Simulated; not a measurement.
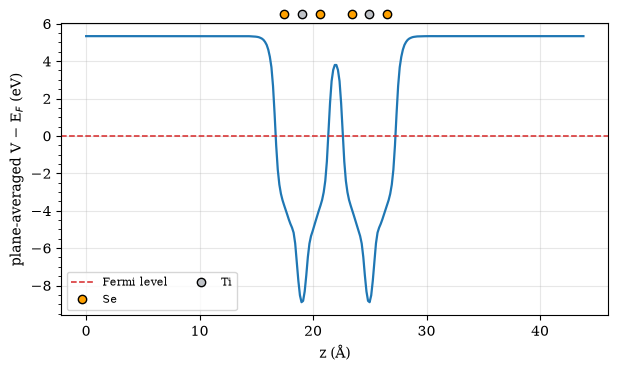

TiSe₂ (slab). Plane average of the electrostatic potential energy of an electron across the slab. Circles mark the heights of the atoms.

Computed without spin polarisation.

These are results of an electronic-structure code, DFT PBE+D3(BJ), scalar-relativistic, plane waves, PAW, not measurements.

In a PAW calculation such maps are meaningful between the atoms, not at the nuclei.

Input

```
crystal:
  lattice:
    - [3.4788159734, 0.0, 0.0]
    - [-1.7394079867, 3.0127430081, 0.0]
    - [0.0, 0.0, 43.9640387615]
  atoms:
    - { symbol: Se, position: [0.6666666667, 0.3333333333, 0.3969244621] }
    - { symbol: Ti, position: [0.0, 0.0, 0.4326875277] }
    - { symbol: Se, position: [0.3333333333, 0.6666666667, 0.4680115765] }
    - { symbol: Se, position: [0.6666666667, 0.3333333333, 0.5319884235] }
    - { symbol: Ti, position: [0.0, 0.0, 0.5673124723] }
    - { symbol: Se, position: [0.3333333333, 0.6666666667, 0.6030755379] }
  periodic: [true, true, false]
basis:
  ecutwfc: 420
kpoints:
  mp_grid: { grid: [12, 12, 1] }
  band_path:
    path:
      - [0.0, 0.0, 0.0]
      - [0.05, 0.0, 0.0]
      - [0.1, 0.0, 0.0]
      - [0.15, 0.0, 0.0]
      - [0.2, 0.0, 0.0]
      - [0.25, 0.0, 0.0]
      - [0.3, 0.0, 0.0]
      - [0.35, 0.0, 0.0]
      - [0.4, 0.0, 0.0]
      - [0.45, 0.0, 0.0]
      - [0.5, 0.0, 0.0]
      - [0.4833333333, 0.0333333333, 0.0]
      - [0.4666666667, 0.0666666667, 0.0]
      - [0.45, 0.1, 0.0]
      - [0.4333333333, 0.1333333333, 0.0]
      - [0.4166666667, 0.1666666667, 0.0]
      - [0.4, 0.2, 0.0]
      - [0.3833333333, 0.2333333333, 0.0]
      - [0.3666666667, 0.2666666667, 0.0]
      - [0.35, 0.3, 0.0]
      - [0.3333333333, 0.3333333333, 0.0]
      - [0.3, 0.3, 0.0]
      - [0.2666666667, 0.2666666667, 0.0]
      - [0.2333333333, 0.2333333333, 0.0]
      - [0.2, 0.2, 0.0]
      - [0.1666666667, 0.1666666667, 0.0]
      - [0.1333333333, 0.1333333333, 0.0]
      - [0.1, 0.1, 0.0]
      - [0.0666666667, 0.0666666667, 0.0]
      - [0.0333333333, 0.0333333333, 0.0]
      - [0.0, -0.5, 0.0]
    npoints: 1
hamiltonian:
  xc: pbe
  dispersion: d3bj
scf:
  occupations: { method: gaussian, width: 0.1 }
  n_extra_bands: 6
output:
  forces: true
  stress: true
  eigenvalues: true
  write_density: true
  write_potential: true
  elf: true
  volumetric_format: npy
```

Run with:

```sh
dft run input.yaml --threads 2 --pin off --max-ram 5120MiB --backend cpu --events-out ev --progress --plain --runs-dir out
```

Question: Read off the work function of this surface.

Answer: The potential is flat in the vacuum, 5.34 eV above the Fermi level; this is the work function, the same on both faces.

Question: How thick is the slab, and how wide the vacuum?

Answer: The outermost nuclei are 9.1 Å apart, in 6 atomic planes; the rest of the cell's height, 34.9 Å, is vacuum.

Run time: the run behind this (6 atoms in its input) took 24 s of wall time on 2 threads of Arm Neoverse V1, with a peak memory of 0.93 GiB. The host was shared, so the time is rough. The program was a development build.
